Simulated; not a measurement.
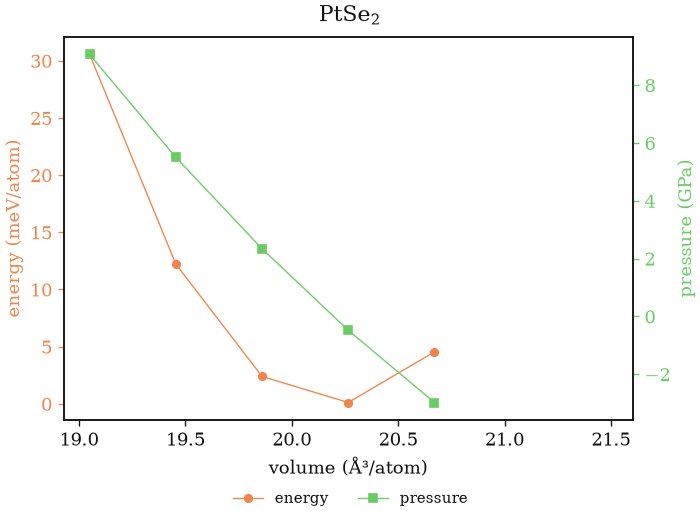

Plotted: energy and pressure against volume for PtSe₂, space group P-3m1 (No. 164).

Cell as given: a = 3.724 Å, b = 3.724 Å, c = 5.062 Å, α = 90.00°, β = 90.00°, γ = 120.00°; 3 atoms.

How it was computed, with an electronic-structure code: plane-wave DFT, no spin polarisation; energies at scaled volumes of the given cell, shape and fractions fixed, counted from the fit's minimum, third-order Birch-Murnaghan fit. Level: LDA.

k mesh 8×8×5; occupations Fermi–Dirac; smearing width 0.05 eV; potentials built-in PAW; wave cutoff 420 eV; density cutoff 1680 eV.

The points at volume 21.08 Å³/atom and 21.48 Å³/atom are left out of the plot. What values does the calculation give there?

```csv
volume (Å³/atom),energy (meV/atom),pressure (GPa)
21.08,14.95,-5.20
21.48,30.67,-7.18
```

Keep in mind: spin-orbit coupling left out, heavy elements; the atomic fractions, and in a volume scan the shape, are frozen while scaling, which makes layered, chain and framework solids too stiff.

The LDA equation of state behind this (3 atoms in its input) took 12 s of wall time on 2 threads of Intel Xeon at 2.6 GHz (Ice Lake). The host was shared, so the time is rough. The program was a development build.
